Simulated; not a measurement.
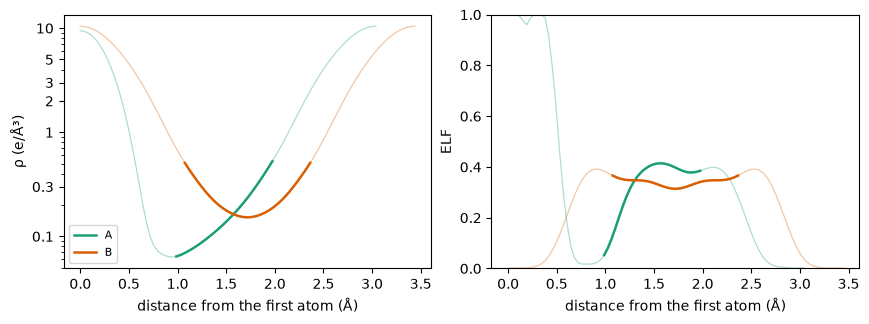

Figure 1: LiPb. Valence pseudo-density and electron localisation function along straight lines between neighbouring atoms. Thin, pale parts lie inside the atomic spheres.

Space group P4/mmm; changed on purpose from its base cell (biaxial strain in the a-b plane, c and atoms relaxed: -3.0 %); computed without spin polarisation.

Level of theory: DFT r2SCAN, scalar-relativistic, plane waves, PAW.

In a PAW calculation such maps are meaningful between the atoms, not at the nuclei.

Input file:

```
crystal:
  lattice:
    - [3.4384377152, 0.0, 0.0]
    - [0.0, 3.4384377152, 0.0]
    - [0.0, 0.0, 3.6085872103]
  atoms:
    - { symbol: Li, position: [0.5, 0.5, 0.5] }
    - { symbol: Pb, position: [0.0, 0.0, 0.0] }
basis:
  ecutwfc: 500
kpoints:
  mp_grid: { grid: [14, 14, 14] }
hamiltonian:
  xc: r2scan
scf:
  occupations: { method: gaussian, width: 0.1 }
output:
  forces: true
  stress: true
  eigenvalues: true
  write_density: true
  write_potential: true
  elf: true
  volumetric_format: npy
relax:
  adjacent_minimum: "off"
  f_tol: 0.008
  max_steps: 40
  cell: { stress_tol: 0.015, fix: [a, b, gamma] }
```

Command:

```sh
dft run input.yaml --threads 1 --pin off --max-ram 2560MiB --backend cpu --events-out ev --progress --plain --runs-dir out
```

Below, planes, directions and counts refer to the conventional cell (a = 3.44 Å, b = 3.44 Å, c = 3.65 Å, α = 90.00°, β = 90.00°, γ = 90.00°).

The fields are those of the run's last geometry, not of the input's.

Which curve belongs to which contact (Li–Pb and Pb–Pb)? The first atom named is at distance zero.

Answer. Curve A: Li–Pb (3.04 Å): ρ at the midpoint is about 0.14 e/Å³; the ELF is about 0.40 at the midpoint. Curve B: Pb–Pb (3.44 Å): the density is about 0.15 e/Å³ at the midpoint; the ELF is about 0.30 at the midpoint.

Time and hardware: the r2SCAN cell relaxation behind this (2 atoms in its input) took 43 s on one thread of virtual AMD Turin (Zen 5), with a peak memory of 0.63 GiB. The host was shared with other jobs. The program was a development build.
